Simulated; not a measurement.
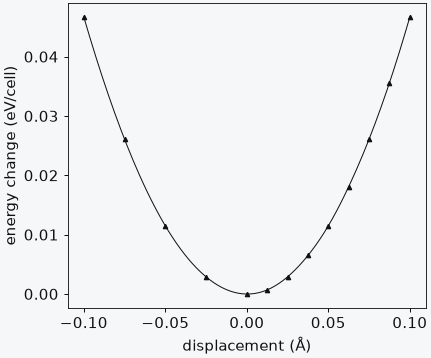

The plot gives the computed energy change against displacement for SnS, space group Pnma (No. 62).

Structure:
```yaml
crystal:
  lattice:
    - [11.09675, 0.00000, 0.00000]
    - [0.00000, 3.98441, 0.00000]
    - [0.00000, 0.00000, 4.23154]
  atoms:
    - { symbol: Sn, position: [0.11858, 0.25000, 0.11017] }
    - { symbol: Sn, position: [0.38142, 0.75000, 0.61017] }
    - { symbol: Sn, position: [0.61858, 0.25000, 0.38983] }
    - { symbol: Sn, position: [0.88142, 0.75000, 0.88983] }
    - { symbol: S, position: [0.85335, 0.25000, 0.47475] }
    - { symbol: S, position: [0.64665, 0.75000, 0.97475] }
    - { symbol: S, position: [0.35335, 0.25000, 0.02525] }
    - { symbol: S, position: [0.14665, 0.75000, 0.52525] }
```

Method: all atoms of one element of a crystal moved along a line, all else fixed, by plane-wave density functional theory with PAW datasets, free energies less that of the undisturbed cell, pressure positive in compression; scalar-relativistic. Level: PBEsol, no spin polarisation.

wave cutoff 420 eV; k mesh 4×8×6; occupations Gaussian; smearing width 0.05 eV; k shift (0, 0, 0) (mesh steps); start relaxed; moved element Sn; direction (0.09759, −0.624, −0.7753) (Cartesian unit vector).

The points at displacement −0.075, −0.025, 0.05 and 0.1 follow from computed ones by symmetry.

From this curve and the settings, what does the calculation give for the force along the direction (sum over moved atoms), pressure and gap on the k mesh at the same points?

The force along the direction (sum over moved atoms) falls from 0.95 eV/Å at displacement −0.1000 Å to −0.95 eV/Å at 0.1000 Å, and changes sign near 0.000 Å. The pressure goes from 0.196 GPa at displacement −0.1000 Å to 0.196 GPa at 0.1000 Å, not monotonically, with a low of 0.008 GPa at 0.0000 Å. The gap on the k mesh stays open and runs from 0.738 eV at displacement −0.1000 Å to 0.738 eV at 0.1000 Å, with its least value, 0.736 eV, at 0.0000 Å.

```
displacement (Å)  force along the direction (sum over moved atoms) (eV/Å)  pressure (GPa)  gap on the k mesh (eV)
         -0.1000                                                     0.95           0.196                   0.738
         -0.0750                                                     0.70           0.114                   0.737
         -0.0500                                                     0.46           0.055                   0.737
         -0.0250                                                     0.23           0.020                   0.737
          0.0000                                                     0.00           0.008                   0.736
          0.0125                                                    -0.12           0.011                   0.737
          0.0250                                                    -0.23           0.020                   0.737
          0.0375                                                    -0.35           0.035                   0.737
          0.0500                                                    -0.46           0.055                   0.737
          0.0625                                                    -0.58           0.081                   0.737
          0.0750                                                    -0.70           0.114                   0.737
          0.0875                                                    -0.82           0.152                   0.738
          0.1000                                                    -0.95           0.196                   0.738
```

Cost: 9 of the runs behind this (PBEsol single point; inputs of 8 atoms) took 6.5 to 20 s of wall time each (median 17 s), on 2 threads of AMD EPYC 9R45 (Zen 5). Launch command: `dft run input.yaml --threads 2 --pin off --max-ram 5120MiB --backend cpu --events-out ev --progress --plain --runs-dir out`. The hosts were shared, so the times are rough. The program was a development build.
